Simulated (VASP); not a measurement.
**Geometry relaxation, with input and output: GeSe (part 1 of 3)**

System: GeSe (Pnma, 8 atoms in the cell).
Method: Kohn-Sham DFT of a periodic cell, PBE, VASP PAW PBE potentials, hard (VASP 6.6.1).

The structure derives from an entry of the Crystallography Open Database. The run did not end well.

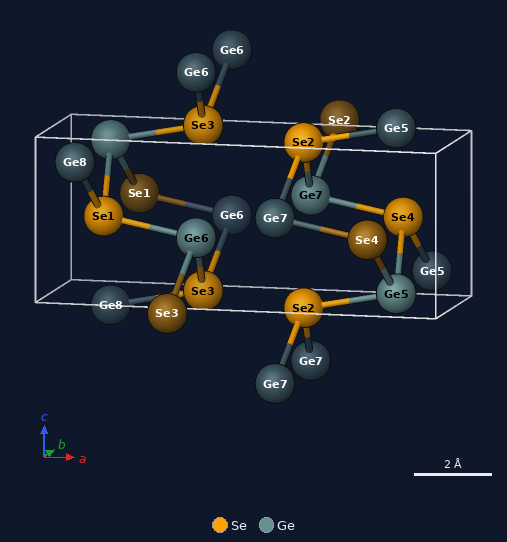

Figure 1. The starting structure (ball-and-stick view of the cell of the calculation, seen slightly off an axis; neighbours outside the cell are drawn fainter; atoms are numbered from 1 in the order of the input). Near neighbours in the crystal (not all of them lie inside the picture): Se has 3 Ge at 2.54 to 2.58 Å; Ge has 3 Se at 2.54 to 2.58 Å.

INCAR
```
PREC = Accurate
ENCUT = 980
EDIFF = 1E-7
ISMEAR = -1
SIGMA = 0.05
LREAL = F
LASPH = T
NELM = 100
ALGO = Normal
ISIF = 3
LWAVE = F
LCHARG = F
GGA = PE
IBRION = 2
NSW = 60
EDIFFG = -0.01
```

KPOINTS
```
Automatic mesh
0
Gamma
  3 7 6
```

POSCAR
```
GeSe
1.0
   10.7900000000      0.0000000000      0.0000000000
    0.0000000000      3.8200000000      0.0000000000
    0.0000000000      0.0000000000      4.3800000000
Se Ge
4 4
Direct
    0.1480000000      0.2500000000      0.5030000000
    0.6480000000      0.2500000000      0.9970000000
    0.3520000000      0.7500000000      0.0030000000
    0.8520000000      0.7500000000      0.4970000000
    0.8790000000      0.2500000000      0.1060000000
    0.3790000000      0.2500000000      0.3940000000
    0.6210000000      0.7500000000      0.6060000000
    0.1210000000      0.7500000000      0.8940000000
```

Run on 1 thread of Intel Xeon (Sapphire Rapids), 64 GiB of memory available, shared host.

Launch command:
```bash
cat potpaw_PBE.64/Se/POTCAR potpaw_PBE.64/Ge_h/POTCAR > POTCAR
mpirun -np 1 vasp_std > vasp.out
```

OSZICAR
```
N       E                     dE             d eps       ncg     rms          rms(c)
DAV:   1     0.108540908353E+04    0.10854E+04   -0.57293E+04  3368   0.337E+03
DAV:   2     0.146645676585E+03   -0.93876E+03   -0.91146E+03  3080   0.912E+02
DAV:   3    -0.233702822980E+02   -0.17002E+03   -0.16336E+03  3752   0.272E+02
DAV:   4    -0.337608328351E+02   -0.10391E+02   -0.10285E+02  3592   0.698E+01
DAV:   5    -0.340285164052E+02   -0.26768E+00   -0.26732E+00  3584   0.124E+01    0.660E+00
DAV:   6    -0.337180682856E+02    0.31045E+00   -0.62381E-01  4248   0.409E+00    0.412E+00
DAV:   7    -0.337072910098E+02    0.10777E-01   -0.26293E-01  3784   0.207E+00    0.107E+00
DAV:   8    -0.337052263127E+02    0.20647E-02   -0.23792E-02  3856   0.112E+00    0.203E-01
DAV:   9    -0.337055113824E+02   -0.28507E-03   -0.35881E-03  3520   0.486E-01    0.642E-02
DAV:  10    -0.337055600815E+02   -0.48699E-04   -0.22354E-04  3728   0.931E-02    0.308E-02
DAV:  11    -0.337055935533E+02   -0.33472E-04   -0.52481E-05  3696   0.576E-02    0.859E-03
DAV:  12    -0.337055915143E+02    0.20390E-05   -0.72047E-06  4096   0.261E-02    0.287E-03
DAV:  13    -0.337055916393E+02   -0.12504E-06   -0.11881E-06  3072   0.556E-03    0.149E-03
DAV:  14    -0.337055917702E+02   -0.13086E-06   -0.22704E-07  2720   0.288E-03    0.549E-04
DAV:  15    -0.337055917062E+02    0.63977E-07   -0.35805E-08  2008   0.139E-03
   1 F= -.33705592E+02 E0= -.33705572E+02  d E =-.337056E+02
       N       E                     dE             d eps       ncg     rms          rms(c)
DAV:   1    -0.371379431289E+02   -0.34324E+01   -0.90924E+01  4008   0.118E+02    0.125E+01
DAV:   2    -0.345080536897E+02    0.26299E+01   -0.64219E+00  3768   0.294E+01    0.563E+00
DAV:   3    -0.338599579887E+02    0.64810E+00   -0.15719E+00  4024   0.121E+01    0.115E+00
DAV:   4    -0.337953466865E+02    0.64611E-01   -0.97739E-02  3576   0.321E+00    0.455E-01
DAV:   5    -0.337902791600E+02    0.50675E-02   -0.68260E-03  3824   0.494E-01    0.156E-01
DAV:   6    -0.337902598732E+02    0.19287E-04   -0.68265E-04  3672   0.240E-01    0.764E-02
DAV:   7    -0.337902584812E+02    0.13920E-05   -0.84811E-05  3592   0.680E-02    0.224E-02
DAV:   8    -0.337902572536E+02    0.12276E-05   -0.14331E-05  4272   0.195E-02    0.682E-03
DAV:   9    -0.337902567572E+02    0.49639E-06   -0.10435E-06  3296   0.824E-03    0.234E-03
DAV:  10    -0.337902564641E+02    0.29308E-06   -0.22503E-07  2656   0.194E-03    0.496E-04
DAV:  11    -0.337902564508E+02    0.13293E-07   -0.25683E-08  1944   0.124E-03
   2 F= -.33790256E+02 E0= -.33790240E+02  d E =-.846647E-01
       N       E                     dE             d eps       ncg     rms          rms(c)
DAV:   1    -0.340925402217E+02   -0.30228E+00   -0.68392E+00  3976   0.286E+01    0.374E+00
DAV:   2    -0.338620150491E+02    0.23053E+00   -0.59744E-01  3904   0.898E+00    0.161E+00
DAV:   3    -0.338112144809E+02    0.50801E-01   -0.11051E-01  3992   0.311E+00    0.398E-01
DAV:   4    -0.338058086821E+02    0.54058E-02   -0.64807E-03  3504   0.779E-01    0.157E-01
DAV:   5    -0.338052321988E+02    0.57648E-03   -0.74305E-04  3616   0.173E-01    0.501E-02
DAV:   6    -0.338052246692E+02    0.75296E-05   -0.84800E-05  3664   0.773E-02    0.191E-02
DAV:   7    -0.338052240979E+02    0.57133E-06   -0.79452E-06  3816   0.195E-02    0.722E-03
DAV:   8    -0.338052236967E+02    0.40121E-06   -0.14409E-06  3400   0.604E-03    0.225E-03
DAV:   9    -0.338052238526E+02   -0.15593E-06   -0.18931E-07  2408   0.270E-03    0.366E-04
DAV:  10    -0.338052238720E+02   -0.19372E-07   -0.56414E-08  1880   0.204E-03
   3 F= -.33805224E+02 E0= -.33805206E+02  d E =-.996322E-01
       N       E                     dE             d eps       ncg     rms          rms(c)
DAV:   1    -0.338285285586E+02   -0.23305E-01   -0.35999E+00  4400   0.117E+01    0.856E-01
DAV:   2    -0.338171984999E+02    0.11330E-01   -0.47420E-02  3832   0.230E+00    0.394E-01
DAV:   3    -0.338140154135E+02    0.31831E-02   -0.70380E-03  3928   0.810E-01    0.953E-02
DAV:   4    -0.338137523150E+02    0.26310E-03   -0.55854E-04  3400   0.246E-01    0.473E-02
DAV:   5    -0.338136895106E+02    0.62804E-04   -0.70196E-05  3832   0.675E-02    0.146E-02
DAV:   6    -0.338136900344E+02   -0.52373E-06   -0.14374E-05  3592   0.410E-02    0.645E-03
DAV:   7    -0.338136901940E+02   -0.15962E-06   -0.96570E-07  3520   0.718E-03    0.222E-03
DAV:   8    -0.338136901784E+02    0.15589E-07   -0.10849E-07  2008   0.231E-03
   4 F= -.33813690E+02 E0= -.33813677E+02  d E =-.846631E-02
       N       E                     dE             d eps       ncg     rms          rms(c)
DAV:   1    -0.338968830683E+02   -0.83193E-01   -0.18487E+01  4424   0.276E+01    0.191E+00
```

Parts of OUTCAR
```
PREC = Accurate
   ENCUT = 980
   EDIFF = 1E-7
   ISMEAR = -1
   LREAL = F
   LASPH = T
   NELM = 100
   ISIF = 3
   GGA = PE
   IBRION = 2
   NSW = 60
   EDIFFG = -0.01

 ion  position               nearest neighbor table
   1  0.148  0.250  0.503-   6 2.54   8 2.58   8 2.58
   2  0.648  0.250  0.997-   5 2.54   7 2.58   7 2.58
   3  0.352  0.750  0.003-   8 2.54   6 2.58   6 2.58
   4  0.852  0.750  0.497-   7 2.54   5 2.58   5 2.58
   5  0.879  0.250  0.106-   2 2.54   4 2.58   4 2.58
   6  0.379  0.250  0.394-   1 2.54   3 2.58   3 2.58
   7  0.621  0.750  0.606-   4 2.54   2 2.58   2 2.58
   8  0.121  0.750  0.894-   3 2.54   1 2.58   1 2.58

  LATTYP: Found a simple orthorhombic cell.
 ALAT       =     3.8200000000
 B/A-ratio  =     1.1465968586
 C/A-ratio  =     2.8246073298

  Lattice vectors:

 A1 = (   0.0000000000,   3.8200000000,   0.0000000000)
 A2 = (   0.0000000000,   0.0000000000,   4.3800000000)
 A3 = (  10.7900000000,   0.0000000000,   0.0000000000)

Analysis of symmetry for initial positions (statically):
=====================================================================
 Subroutine PRICEL returns:
 Original cell was already a primitive cell.

 Routine SETGRP: Setting up the symmetry group for a
 simple orthorhombic supercell.

 Subroutine GETGRP returns: Found  8 space group operations
 (whereof  2 operations were pure point group operations)
 out of a pool of  8 trial point group operations.

The static configuration has the point symmetry S_2 .
 The point group associated with its full space group is D_2h.

Analysis of symmetry for dynamics (positions and initial velocities):
=====================================================================
 Subroutine PRICEL returns:
 Original cell was already a primitive cell.

 Routine SETGRP: Setting up the symmetry group for a
 simple orthorhombic supercell.

 Subroutine GETGRP returns: Found  8 space group operations
 (whereof  2 operations were pure point group operations)
 out of a pool of  8 trial point group operations.

The dynamic configuration has the point symmetry S_2 .
 The point group associated with its full space group is D_2h.

 Subroutine INISYM returns: Found  8 space group operations
 (whereof  2 operations are pure point group operations),
 and found     1 'primitive' translations

----------------------------------------------------------------------------------------

                                     Primitive cell

  volume of cell :     180.5340

  direct lattice vectors                    reciprocal lattice vectors
    10.790000000  0.000000000  0.000000000     0.092678406  0.000000000  0.000000000
     0.000000000  3.820000000  0.000000000     0.000000000  0.261780105  0.000000000
     0.000000000  0.000000000  4.380000000     0.000000000  0.000000000  0.228310502

  length of vectors
    10.790000000  3.820000000  4.380000000     0.092678406  0.261780105  0.228310502

  position of ions in fractional coordinates (direct lattice)
     0.148000000  0.250000000  0.503000000
     0.648000000  0.250000000  0.997000000
     0.352000000  0.750000000  0.003000000
     0.852000000  0.750000000  0.497000000
     0.879000000  0.250000000  0.106000000
     0.379000000  0.250000000  0.394000000
     0.621000000  0.750000000  0.606000000
     0.121000000  0.750000000  0.894000000

  ion indices of the primitive-cell ions
   primitive index   ion index
                 1           1
                 2           2
                 3           3
                 4           4
                 5           5
                 6           6
                 7           7
                 8           8

----------------------------------------------------------------------------------------

 KPOINTS: Automatic mesh

Automatic generation of k-mesh.
 Grid dimensions read from file:
 generate k-points for:    3    7    6

 Generating k-lattice:

  Cartesian coordinates                     Fractional coordinates (reciprocal lattice)
     0.030892802  0.000000000  0.000000000     0.333333333  0.000000000  0.000000000
     0.000000000  0.037397158  0.000000000     0.000000000  0.142857143  0.000000000
     0.000000000  0.000000000  0.038051750     0.000000000  0.000000000  0.166666667

  Length of vectors
     0.030892802  0.037397158  0.038051750

  Shift w.r.t. Gamma in fractional coordinates (k-lattice)
     0.000000000  0.000000000  0.000000000

 Subroutine IBZKPT returns following result:
 ===========================================

 Found     32 irreducible k-points:

 Following reciprocal coordinates:
            Coordinates               Weight
  0.000000  0.000000  0.000000      1.000000
  0.333333  0.000000  0.000000      2.000000
  0.000000  0.142857  0.000000      2.000000
  0.333333  0.142857  0.000000      4.000000
  0.000000  0.285714  0.000000      2.000000
  0.333333  0.285714  0.000000      4.000000
  0.000000  0.428571  0.000000      2.000000
  0.333333  0.428571  0.000000      4.000000
  0.000000  0.000000  0.166667      2.000000
  0.333333  0.000000  0.166667      4.000000
  0.000000  0.142857  0.166667      4.000000
  0.333333  0.142857  0.166667      8.000000
  0.000000  0.285714  0.166667      4.000000
  0.333333  0.285714  0.166667      8.000000
  0.000000  0.428571  0.166667      4.000000
  0.333333  0.428571  0.166667      8.000000
  0.000000  0.000000  0.333333      2.000000
  0.333333  0.000000  0.333333      4.000000
  0.000000  0.142857  0.333333      4.000000
  0.333333  0.142857  0.333333      8.000000
  0.000000  0.285714  0.333333      4.000000
  0.333333  0.285714  0.333333      8.000000
  0.000000  0.428571  0.333333      4.000000
  0.333333  0.428571  0.333333      8.000000
 [... further k-points ...]
   k-points           NKPTS =     32   k-points in BZ     NKDIM =     32   number of bands    NBANDS=     48
   number of dos      NEDOS =    301   number of ions     NIONS =      8
   total plane-waves  NPLWV = 215040
   dimension x,y,z NGX =   112 NGY =   40 NGZ =   48
   dimension x,y,z NGXF=   224 NGYF=   80 NGZF=   96
   ions per type =               4   4
   NGX,Y,Z   is equivalent  to a cutoff of  17.26, 17.41, 18.22 a.u.
   NGXF,Y,Z  is equivalent  to a cutoff of  34.51, 34.82, 36.44 a.u.
 SYSTEM =  unknown system
   PREC   = accura    normal or accurate (medium, high low for compatibility)
   ISTART =      0    job   : 0-new  1-cont  2-samecut
   ICHARG =      2    charge: 1-file 2-atom 10-const
   ISPIN  =      1    spin polarized calculation?
   LNONCOLLINEAR =      F non collinear calculations
   LSORBIT =      F    spin-orbit coupling
   LASPH  =      T    aspherical Exc in radial PAW
   ENCUT  =  980.0 eV  72.03 Ry    8.49 a.u.  27.54  9.75 11.18*2*pi/ulx,y,z
   NELM   =    100;   NELMIN=  2; NELMDL= -5     # of ELM steps
   EDIFF  = 0.1E-06   stopping-criterion for ELM
   LREAL  =      F    real-space projection
   EDIFFG = -.1E-01   stopping-criterion for IOM
   NSW    =     60    number of steps for IOM
   IBRION =      2    ionic relax: 0-MD 1-quasi-New 2-CG
   NFREE  =      1    steps in history (QN), initial steepest desc. (CG)
   ISIF   =      3    stress and relaxation
   ISYM   =      2    0-nonsym 1-usesym 2-fastsym
   POTIM  = 0.5000    time-step for ionic-motion
   TEBEG  =    0.0;   TEEND  =   0.0 temperature during run
   PSTRESS=    0.0 pullay stress
   NELECT =      80.0000    total number of electrons
   NUPDOWN=      -1.0000    fix difference up-down
   EMIN   =  10.00;   EMAX   =-10.00  energy-range for DOS
   EFERMI =   0.00;   METHOD = LEGACY
   ISMEAR =    -1;   SIGMA  =   0.05  broadening in eV -4-tet -1-fermi 0-gaus
   EFERMI_NEDOS =   21; number of points for ismear=-14 and -15
   IALGO  =     38    algorithm
   IMIX   =      4    mixing-type and parameters
     AMIX     =   0.40;   BMIX     =  1.00
     AMIX_MAG =   1.60;   BMIX_MAG =  1.00
  volume/ion in A,a.u.               =      22.57       152.29
  Fermi-wavevector in a.u.,A,eV,Ry     =   1.248107  2.358580 21.194766  1.557771
  Thomas-Fermi vector in A             =   2.382209
   LORBIT       =      0    0 simple, 1 ext, 2 COOP (PROOUT), +10 PAW based schemes
   GGA     = PE    functional components
   LHFCALC =     F    Hartree Fock is set to
   AEXX    =    0.0000 exact exchange contribution
   IVDW    =     0    specifies the selected vdW correction
   LEPSILON=     F    determine dielectric tensor
   LRPA    =     F    only Hartree local field effects (RPA)
 conjugate gradient relaxation of ions
 non-spin polarized calculation
  energy-cutoff  :      980.00
  volume of cell :      180.53
 maximum number of plane-waves:     12616
 NGX is ok and might be reduce to   112
   NGX = 55   NGY = 19   NGZ = 23

--------------------------------------- Ionic step        1  -------------------------------------------

 number of electron      79.9999981 magnetization

 Free energy of the ion-electron system (eV)
  ---------------------------------------------------
  ext. energy  EPLUGINS =         0.00000000
  ---------------------------------------------------
  free energy    TOTEN  =       -33.70559171 eV

  energy without entropy =      -33.70555156  energy(sigma->0) =      -33.70557163

 E-fermi :   5.3424     XC(G=0):  -9.9978     alpha+bet :-10.4178

 val. band max:        5.0100903204   @ k =   0.0000   0.0000   0.3333
 cond. band min:       5.6428690005   @ k =   0.0000   0.0000   0.0000
 fundamental gap:      0.6327786801
 Fermi energy:         5.3424457339
```
